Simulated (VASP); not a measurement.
# Energy of YCuO2 along an even scaling of the cell

System: YCuO2 (4 atoms in the cell).
Method: Kohn-Sham DFT of a periodic cell, PBE, VASP PAW PBE potentials, recommended, no spin polarisation (VASP 6.6.1).

The 7 runs differ only in the geometry, by an even scaling of the cell at fixed fractional positions. The structure derives from a Materials Project entry.

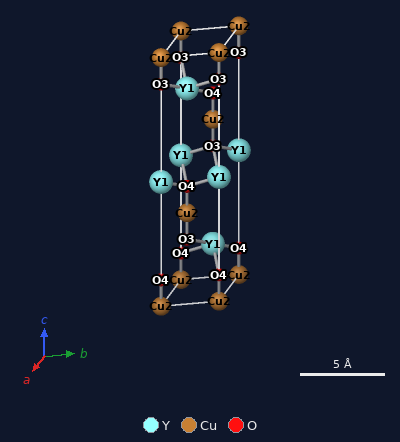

Figure 1. The structure of run 4 (ball-and-stick view of the cell 3 times as large as that of the calculation, set on its symmetry axes, seen at an oblique angle; atoms are numbered from 1 in the order of the input).

## INCAR of run 4
```
PREC = Accurate
ENCUT = 520
EDIFF = 1E-7
ISMEAR = -1
SIGMA = 0.05
LREAL = False
LASPH = True
NELM = 60
ALGO = Normal
ISIF = 2
LWAVE = False
LCHARG = False
GGA = PE
NBANDS = 25
```

## KPOINTS of run 4
```
regular mesh
0
Gamma
  9 9 9
```

## POSCAR of run 4
```
YCuO2
1.0
    1.7653291805      1.0192132776      5.6727334720
   -1.7653291805      1.0192132776      5.6727334720
    0.0000000000     -2.0384265552      5.6727334720
Y Cu O
1 1 2
Direct
    0.5000000000      0.5000000000      0.5000000000
    0.0000000000      0.0000000000      0.0000000000
    0.8935597700      0.8935597700      0.8935597700
    0.1064402300      0.1064402300      0.1064402300
```

Command:
```bash
cat potpaw_PBE.64/Y_sv/POTCAR potpaw_PBE.64/Cu/POTCAR potpaw_PBE.64/O/POTCAR > POTCAR
mpirun -np 1 vasp_std > vasp.out
```

Lattice vectors (Å) and fractional positions of run 4:
```
   1.765329    1.019213    5.672733
  -1.765329    1.019213    5.672733
   0.000000   -2.038427    5.672733
Y   0.500000  0.500000  0.500000
Cu  0.000000  0.000000  0.000000
O   0.893560  0.893560  0.893560
O   0.106440  0.106440  0.106440
```

Run 2 has the same physical settings and fractional positions; its lattice vectors (Å) are:
```
   1.741470    1.005438    5.596066
  -1.741470    1.005438    5.596066
   0.000000   -2.010877    5.596066
```

## Results, with one run withheld

| run | volume per atom (Å³) | free energy per atom, from the lowest run given (meV) | pressure (GPa) | gap on the mesh (eV) |
| --- | --- | --- | --- | --- |
| 1 | 14.391 | 45.10 | 12.09 | 2.79 |
| 2 | 14.698 | ? | ? | ? |
| 3 | 15.004 | 11.31 | 5.56 | 2.80 |
| 4 | 15.310 | 3.14 | 2.79 | 2.76 |
| 5 | 15.616 | 0.00 | 0.28 | 2.68 |
| 6 | 15.922 | 1.41 | −1.97 | 2.61 |
| 7 | 16.229 | 6.90 | −3.99 | 2.53 |

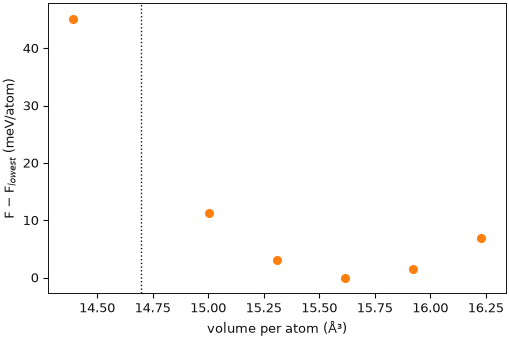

Figure 2. Free energy per atom of the runs given; the dotted line marks run 2.

What should run 2 give?

A cubic polynomial in V^(−2/3) (the Birch–Murnaghan form), fitted to the 6 runs given, misses them by at most 0.01 meV per atom. With x = V^(−2/3) − 0.16161 Å⁻², it reads F = 1.8286 + 1976.2 x + 5.1721e+05 x² + 5.5118e+05 x³ (meV per atom). At run 2 it gives 25.06 meV per atom, and the run itself gives 25.10. The slope of the fit gives a pressure −dF/dV of 8.77 GPa there, and the run prints 8.67 GPa. The two needn't agree exactly: the fit is approximate, and the printed stress carries an error of its own. The fit has its minimum at 15.670 Å³ per atom, where V d²F/dV² gives 119 GPa. Cell shape and fractional positions are held, so this is the stiffness under even scaling; the relaxed bulk modulus wasn't computed. The gap on the mesh lies between 2.53 eV (run 7) and 2.80 eV (run 3); run 2 has 2.80 eV. These are gaps of this functional on this mesh, which can miss the band edges; they aren't the measured gap.

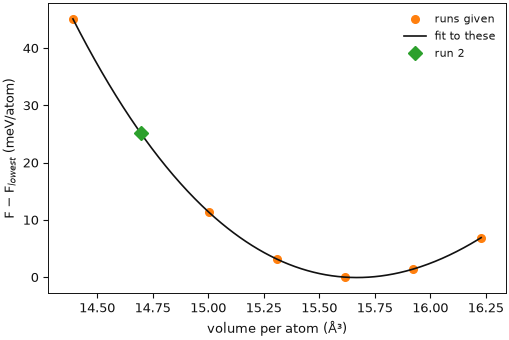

Figure 3. The fit and the withheld run.

## OSZICAR and lines of OUTCAR (run 2)
```
N       E                     dE             d eps       ncg     rms          rms(c)
DAV:   1     0.300195685034E+03    0.30020E+03   -0.16799E+04  4306   0.163E+03
DAV:   2    -0.236908247687E+01   -0.30256E+03   -0.27706E+03  4655   0.395E+02
DAV:   3    -0.345879179381E+02   -0.32219E+02   -0.31357E+02  6008   0.128E+02
DAV:   4    -0.363073388944E+02   -0.17194E+01   -0.17103E+01  6728   0.239E+01
DAV:   5    -0.363574164577E+02   -0.50078E-01   -0.50046E-01  5771   0.360E+00    0.396E+01
DAV:   6    -0.319584158614E+02    0.43990E+01   -0.43409E+01  6051   0.106E+02    0.337E+01
DAV:   7    -0.296075922873E+02    0.23508E+01   -0.11829E+01  5207   0.104E+02    0.249E+01
DAV:   8    -0.296772870956E+02   -0.69695E-01   -0.23339E+00  6581   0.200E+01    0.306E+00
DAV:   9    -0.296119479301E+02    0.65339E-01   -0.49225E-01  5987   0.116E+01    0.128E+00
DAV:  10    -0.296111575788E+02    0.79035E-03   -0.11406E-01  5623   0.795E+00    0.131E+00
DAV:  11    -0.296047558201E+02    0.64018E-02   -0.31163E-02  5562   0.498E+00    0.931E-02
DAV:  12    -0.296048390534E+02   -0.83233E-04   -0.21163E-03  6876   0.552E-01    0.101E-01
DAV:  13    -0.296048596884E+02   -0.20635E-04   -0.11070E-04  6057   0.846E-02    0.179E-02
DAV:  14    -0.296048621511E+02   -0.24626E-05   -0.25106E-05  7026   0.628E-02    0.110E-02
DAV:  15    -0.296048625749E+02   -0.42383E-06   -0.28407E-06  5688   0.201E-02    0.699E-03
DAV:  16    -0.296048626541E+02   -0.79210E-07   -0.37868E-07  5109   0.425E-03
   1 F= -.29604863E+02 E0= -.29604863E+02  d E =-.349740E-11
[... from OUTCAR:]
  free energy    TOTEN  =       -29.60486265 eV
  energy without entropy =      -29.60486265  energy(sigma->0) =      -29.60486265
 E-fermi :   4.1593     XC(G=0): -10.2799     alpha+bet :-10.4369
  free  energy   TOTEN  =       -29.6048626541 eV
  energy  without entropy=      -29.6048626541  energy(sigma->0) =      -29.60486265
```

Wall times with 4 atoms in the input: PBE single point, 5.4 min; PBE equation of state (6 runs), 5.3 to 8.7 min each. They ran on one MPI rank of Intel Xeon Platinum 8488C (Sapphire Rapids). The times give a sense of scale, and aren't a controlled comparison. The hosts were shared with other jobs.
